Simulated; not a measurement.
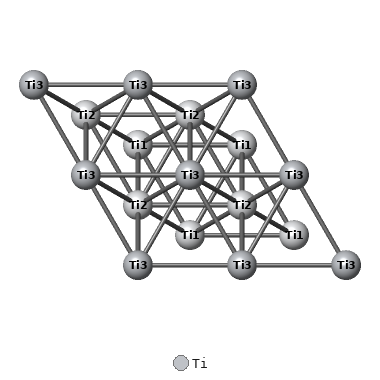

The system is O on a Ti(111) slab cut from the Fm-3m phase, its upper half relaxed before the scan (3 atoms of substrate and one adsorbate in a 1 × 1 cell); the picture shows it without the atoms that are moved over the map. O is moved over the surface cell; relaxed at each place: the height of the adsorbate's atoms; substrate rigid; the origin of the map has the adsorbate above Ti3. Places are given modulo a cell vector. The map is drawn in real space over the plane of the surface. Grid: 6 × 6 points; 10 points were computed and 26 follow by symmetry. All energies are given in eV relative to the lowest grid point. With one adsorbate in each 1 × 1 cell, its nearest image is 2.9 Å away, so neighbouring adsorbates interact. The runs have no spin polarisation; a magnetic state may lie lower. Level of theory: DFT PBE, scalar-relativistic, plane waves, PAW. Settings: cutoff 420 eV, k-mesh 9×9×1, gaussian smearing 0.1 eV, no spin polarisation.

Range: position of O4 along the first surface vector from 0.000 to 0.833; position of O4 along the second surface vector from 0.000 to 0.833.

### What will the energy surface look like?

The lowest grid point is at a threefold hollow over a third-layer Ti atom, (4/6, 2/6) of the cell vectors. A higher local minimum lies near a threefold hollow over a second-layer Ti atom, (2/6, 4/6) of the cell vectors (0.20 eV above the lowest at that grid point). The highest grid point, the top site over a surface Ti atom, (0/6, 0/6) of the cell vectors, lies 2.68 eV above the lowest. On the interpolated surface the easiest way out of the lowest well to the well at a threefold hollow over a second-layer Ti atom, (2/6, 4/6) of the cell vectors passes a barrier of about 0.61 eV. At the lowest point the adsorbate has 3 Ti at 1.91 Å as nearest neighbours, at the highest 1 Ti at 1.60 Å. Its relaxed height above the top atom is 0.91 Å at the lowest and 1.60 Å at the highest point.

```csv
"second ↓, first →",0/6,1/6,2/6,3/6,4/6,5/6
5/6,2.40,1.88,0.79,0.79,1.88,2.40
4/6,1.59,0.79,0.20,0.79,1.59,1.85
3/6,0.59,0.79,0.79,0.59,0.68,0.68
2/6,1.59,1.88,1.59,0.68,0.00,0.68
1/6,2.40,2.40,1.85,0.68,0.68,1.85
0/6,2.68,2.40,1.59,0.59,1.59,2.40
```

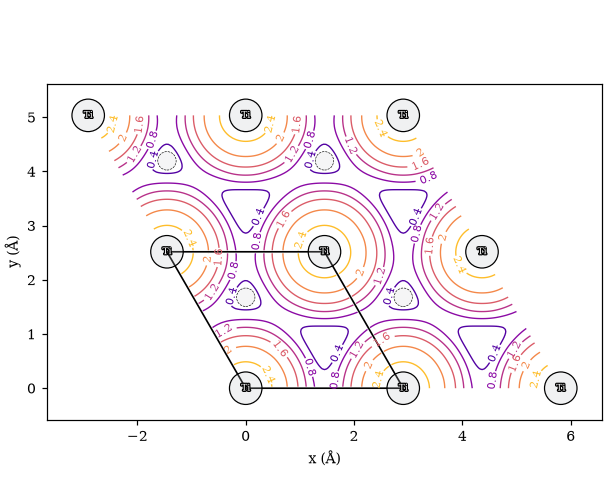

Drawn: contour lines labelled in eV, labelled circles for the atoms of the top layer and small ones for the second layer, the outline of one cell of the 2 × 2 shown. Between grid points the surface is interpolated.

The whole map (10 points run) took 11 min on 1 thread of Arm Neoverse V1, on a shared host.

PAW datasets: the set soft_1.
